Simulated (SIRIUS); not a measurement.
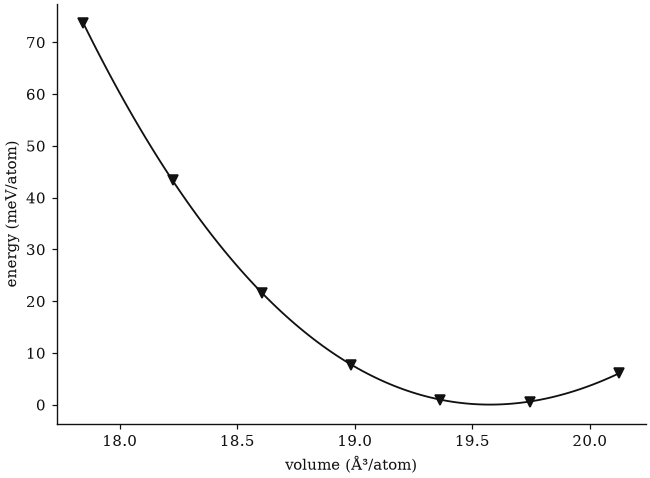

The figure shows the energy against volume.

How it was computed, with SIRIUS 7.12.0: plane-wave DFT, no spin polarisation; energies at scaled volumes of the given cell, shape and fractions fixed, counted from the fit's minimum, third-order Birch-Murnaghan fit. Level: PBEsol.

### For which of these solids was it computed?
A. TaS₂, P-3m1 (No. 164)
B. MgS, Fm-3m (No. 225)
C. ZrB₂, P6/mmm (No. 191)
D. InP, F-43m (No. 216)

A, TaS₂: energy from 0.59 meV/atom to 73.67 meV/atom, V0 19.57 Å³/atom, B0 132 GPa. The others give: MgS, energy from 0.33 meV/atom to 19.64 meV/atom, V0 17.41 Å³/atom, B0 78.1 GPa; ZrB₂, energy from 0.20 meV/atom to 40.60 meV/atom, V0 10.09 Å³/atom, B0 250 GPa; InP, energy from 0.46 meV/atom to 29.41 meV/atom, V0 25.43 Å³/atom, B0 66.5 GPa.

For TaS₂, limits of the calculation: the atomic fractions, and in a volume scan the shape, are frozen while scaling, which makes layered, chain and framework solids too stiff.

For ZrB₂, limits of the calculation: the atomic fractions, and in a volume scan the shape, are frozen while scaling, which makes layered, chain and framework solids too stiff.

Cost: 4 timed runs behind this (PBEsol equation of state; inputs of 2 to 3 atoms) took 1.7 to 12 min of wall time each, on one thread of various AMD EPYC and Intel Xeon processors. The hosts were shared with other jobs, which can slow a run.
